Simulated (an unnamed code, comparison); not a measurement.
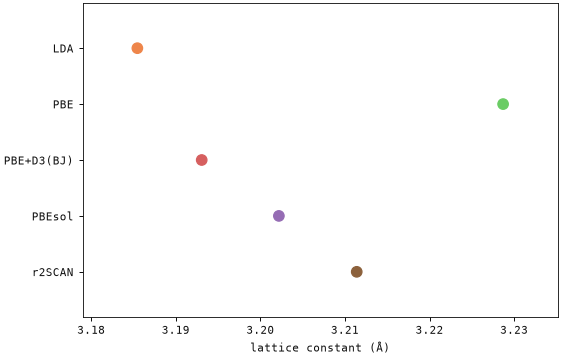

The plot gives the lattice constant a (I4/mmm, standard setting) of WSi₂ (tetragonal MoSi2-type), space group I4/mmm (No. 139) by several levels of theory; the measured value is left out.

How it was computed, with the unnamed code: density functional and related methods for the ideal system with static nuclei, beside a published experiment.

The measurement: powder X-ray diffraction; Czochralski-grown material.

Settings: LDA: 420 eV, k mesh 18×18×18, own relaxed cell; PBE: 420 eV, k mesh 18×18×18, own relaxed cell; PBE+D3(BJ): 420 eV, k mesh 18×18×18, own relaxed cell; PBEsol: 420 eV, k mesh 18×18×18, own relaxed cell; r2SCAN: 500 eV, k mesh 18×18×18, own relaxed cell.

What does the experiment give, and which level comes nearest?

The measured value is 3.21395 Å. Nearest: r2SCAN. From nearest to farthest: r2SCAN 3.211 (−0.1 %); PBEsol 3.202 (−0.4 %); PBE 3.229 (+0.5 %); PBE+D3(BJ) 3.193 (−0.6 %); LDA 3.185 (−0.9 %) (values in Å). The measurement lies within the span of the levels: LDA falls short and PBE overshoots, the usual pattern of over- and underbinding.

Note: about the measurement and the calculation: same lattice constant of the same phase in the same setting; measured presumably at room temperature, computed for static nuclei; runs made as convergence tests (coarser mesh, lower cutoff, thinner slab) are left out here.

Notes kept with the whole set of runs made for this paper; some concern runs or levels that aren't shown here:
- Warning in the output of PBE, cutoff lowered to 240 eV probe on 8×8×8, PBE, cutoff lowered to 240 eV relax on 18×18×18, PBE, cutoff lowered to 240 eV tightm on 18×18×18: Warning: basis.ecutwfc = 240 eV is below the records' recommended 420 eV, and the density's cutoff is lower with it unless basis.ecutrho_ratio is high enough to keep the records' density cutoff: compare with a run at a higher cutoff
- Cells, moduli and phonons were computed without spin-orbit coupling.
- The levels marked 'coarse k mesh' or 'cutoff lowered' are unconverged on purpose, to show what the saving costs.
- The runs used are flagged as follows: the cutoff lies below the one recommended for the datasets (PBE, cutoff lowered to 240 eV probe on 8×8×8, PBE, cutoff lowered to 240 eV relax on 18×18×18, PBE, cutoff lowered to 240 eV tightm on 18×18×18).
- The levels differ in their occupations: smearing of 0.15 eV for PBE, coarse k mesh, PBE, cutoff lowered to 240 eV, PBE, PBEsol, r2SCAN; smearing of 0.1 eV for LDA, PBE+D3(BJ).

Time and hardware: 15 of the runs behind this (unnamed code; inputs of 3 atoms) took 1.2 s to 3.8 min of wall time each (median 92 s), on 1 to 2 threads of various Arm Neoverse and Intel Xeon processors. Of these: PBE single point (2 runs), 1.2 to 2.1 s each on one thread; PBEsol single point, 2.9 s on one thread; PBEsol cell relaxation (2 runs), 84 to 92 s each on one thread; r2SCAN cell relaxation (2 runs), 92 to 93 s each on 2 threads; LDA cell relaxation, 1.7 min on one thread; PBE+D3(BJ) cell relaxation, 1.7 min on one thread. Launch command of the longest: `dft run input.yaml --threads 1 --pin off --max-ram 2560MiB --backend cpu --events-out ev --progress --plain --runs-dir out`. This isn't a like-for-like benchmark. The hosts were shared with other jobs. The unnamed code was a development build.
